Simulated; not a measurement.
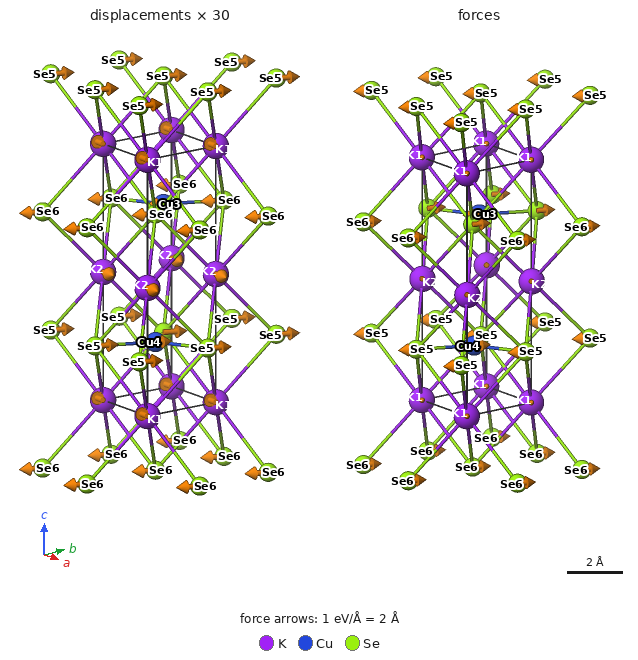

Left: solid KCuSe (set up in P6_3/mmc) in its unrelaxed database cell, with orange arrows for the displacements applied to it (without the part that the change of the cell carries along). Right: the displaced structure with the computed forces. Besides, the cell is strained by +1.3 % along a, −4.2 % along [1 2 0], −5.3 % along c (volume −8.1 %). A ball-and-stick model of the cell of the calculation, seen slightly off an axis.

Level of theory: DFT r2SCAN, scalar-relativistic, plane waves, PAW. Set-up: plane-wave cutoff 500 eV; k-point mesh 9 × 9 × 4; occupations gaussian; smearing width 0.02 eV; no spin polarisation.

> How do the forces relate to the distortion?

Atoms are displaced by 0.03 Å relative to the cell: Cu4 0.02 Å along [1 2 0], K1 0.03 Å along −a, Se6 0.03 Å along [−1 −2 0]. No relaxation follows. Some distances before and after: K–Se 3.393 → 3.256 to 3.315 Å, Cu–Se 2.413 → 2.303 to 2.417 Å. The space group (tolerance 0.01 Å) goes from P6_3/mmc (No. 194) to C222_1 (No. 20). It costs 32.7 meV per atom. Pressure: −0.3 GPa before, 3.5 GPa after. The principal stresses (compression positive) are 6.1 GPa along [1 2 0], 4.1 GPa along c, 0.3 GPa along a. The largest forces, 0.37 eV/Å, act on Se5 and Se6; on Se5 it points along [−1 −2 0]. The forces have little in common with the displacements (cosine −0.25).

Of two timed runs behind this (r2SCAN single point; inputs of 6 atoms), the shorter took 47 s of wall time and the longer 2.3 min, on one thread (processor not recorded). The program was a development build.
